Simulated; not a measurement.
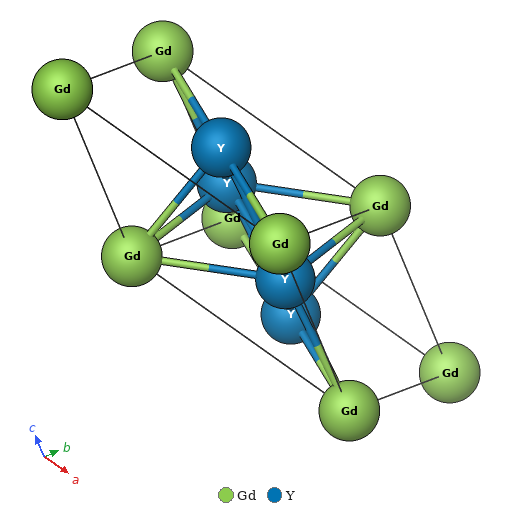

System: GdY₃, space group I4/mmm (No. 139). The picture shows the cell.

The given structure:
```
CELL_PARAMETERS angstrom
-2.51477 2.51477 5.34519
2.51477 -2.51477 5.34519
2.51477 2.51477 -5.34519
ATOMIC_POSITIONS crystal
Gd 0.00000 0.00000 0.00000
Y 0.75000 0.25000 0.50000
Y 0.25000 0.75000 0.50000
Y 0.50000 0.50000 0.00000
```

One of the inputs:
```
crystal:
  lattice:
    - [-2.514767902, 2.514767902, 5.3451877156]
    - [2.514767902, -2.514767902, 5.3451877156]
    - [2.514767902, 2.514767902, -5.3451877156]
  atoms:
    - { symbol: Gd, position: [0.0, 0.0, 0.0] }
    - { symbol: "Y", position: [0.75, 0.25, 0.5] }
    - { symbol: "Y", position: [0.25, 0.75, 0.5] }
    - { symbol: "Y", position: [0.5, 0.5, 0.0] }
basis:
  ecutwfc: 420
  ecutrho_ratio: 4
kpoints:
  mp_grid: { grid: [8, 8, 8] }
hamiltonian:
  xc: pbesol
  hubbard: { sites: [{ species: Gd, l: f, u_eff: 6.0 }] }
scf:
  occupations: { method: gaussian, width: 0.05 }
output:
  forces: true
  stress: true
  eigenvalues: true
  populations: true
  hubbard: { sites: [{ species: Gd, l: f }] }
```

Launched with:
```bash
dft run input.yaml --threads 4 --pin off --max-ram 9216MiB --backend cpu --events-out ev --progress --plain --runs-dir out
```

Calculation: plane-wave density functional theory, PAW datasets, Gaussian smearing 0.05 eV: magnetic starts at the geometry given; energies counted from the first row's state on a like mesh; signs (u up, d down) over the magnetic atoms in order. Level: PBEsol, collinear spin. Hubbard U_eff: Gd 6 eV.

PAW set soft_2; wave cutoff 420 eV; k mesh of first row 8×8×8.

Key: 1 = ferromagnetic (signs u); 2 = no spin polarisation; 3 = small parallel starting moments (signs u).

Describe the result: the energy relative to the first start of each magnetic start.

Among these starts the lowest are no. 1 and no. 3, which are equal within what the calculation resolves; no. 2 is 2227 meV/atom higher.

```tsv
magnetic start	energy relative to the first start (meV/atom)	largest moment (μB)	pressure (GPa)
no. 1	0	7.37	-3.26
no. 2	2227	0.00	-1.97
no. 3	0	7.37	-3.26
```

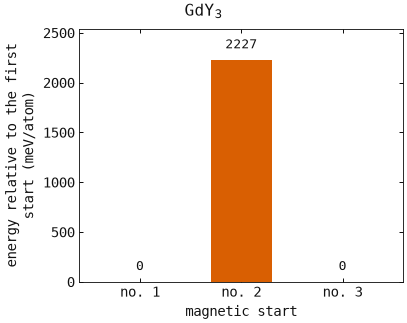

Run times: 3 of the runs behind this (PBEsol+U single point; inputs of 4 atoms) needed 4.5 to 8.8 s of wall time each, on 4 threads of AMD EPYC 9R45 (Zen 5). The hosts were shared with other jobs. The program was a development build.
